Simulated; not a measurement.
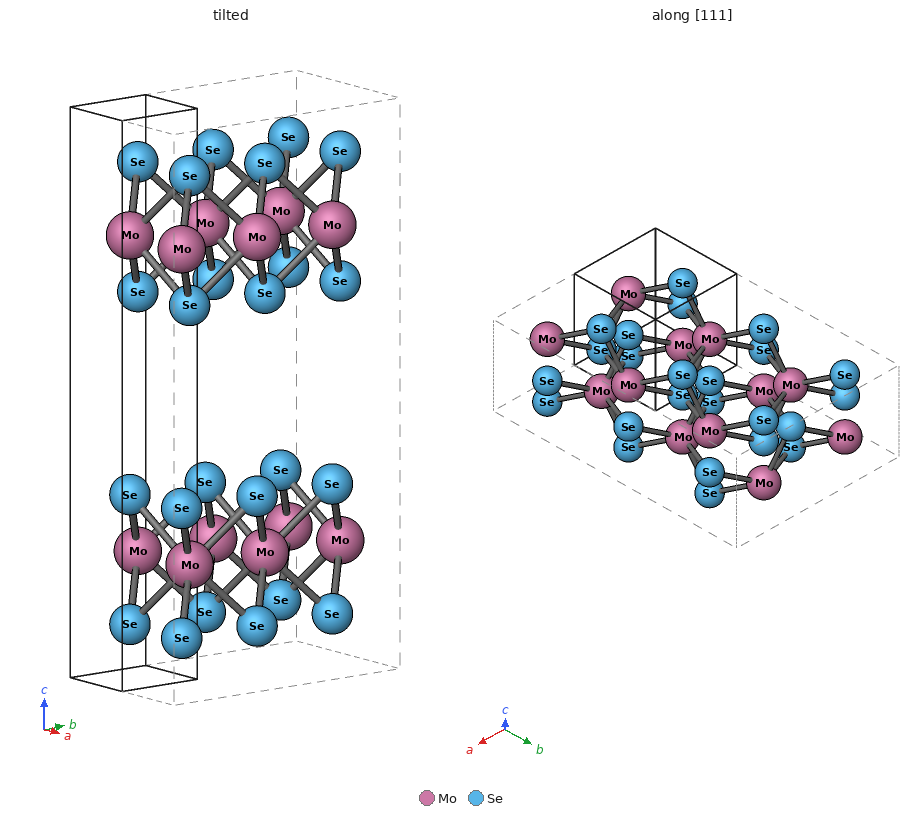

An orthographic ball-and-stick view of the structure, slightly off an axis and along [111]. Shown are 2×3×1 repeats of the conventional unit cell, one of them outlined in solid lines.

- The structure is one of MoSe2.
- Symmetry: P-3m1 (No. 164), primitive hexagonal lattice.
- Atoms per cell: 6 (2 Mo, 4 Se).
- The Mo atoms are each bonded to six Se in a trigonal prismatic arrangement. Se bonds to three Mo in a trigonal pyramidal arrangement. Some metal-metal contacts may not be counted.
- The contacts within bonding distance build MoSe2 layers parallel to (001).

It derives from a structure as deposited in the Crystallography Open Database. The crystal was then opened or pressed together across a cut. It was run through an electronic-structure code as a DFT input.

The PBE+D3(BJ) single point behind this (6 atoms in its input) needed 2.5 s of wall time on 2 threads of Intel Xeon 6975P-C (Granite Rapids), with a peak memory of 0.53 GiB. The host was shared, so the time is rough. The program was a development build.
